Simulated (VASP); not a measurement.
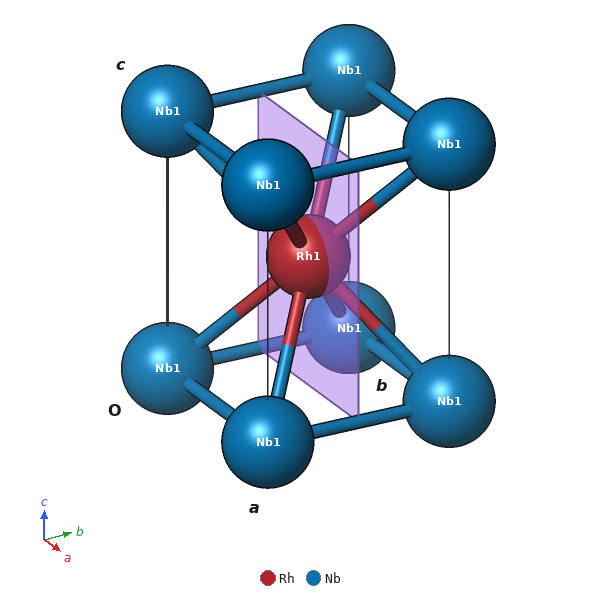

The shaded plane is a symmetry element of the crystal. Crystal: NbRh, the end point of a relaxation with VASP 6.6.1, VASP Kohn-Sham DFT of a periodic cell, RPBE, VASP PAW PBE potentials, recommended. The drawing is computed from the coordinates (standard cell, symmetry found to 0.002 Å).

a = 2.873 Å, b = 2.873 Å, c = 3.901 Å, α = 90.00°, β = 90.00°, γ = 90.00°.

```json
{"atom": "Rh1", "x": "0.5000", "y": "0.5000", "z": "0.5000"}
{"atom": "Nb1", "x": "0.0000", "y": "0.0000", "z": "0.0000"}
```

### Is it a mirror or a glide plane, and what is the operation?

It is a mirror plane, parallel to (0 1 0), through (1/2, 1/2, 1/2): x, y, z → x, −y+1, z.

### Onto which atom does it carry each atom (up to whole multiples of a, b and c)?

Rh1 → Rh1, Nb1 → Nb1.

Run time: the RPBE cell relaxation behind this (2 atoms in its input) took 59 s of wall time on one MPI rank of Intel Xeon 6975P-C (Granite Rapids). Launch command: `mpirun -np 1 vasp_std > vasp.out`. The host was shared, so the time is rough.
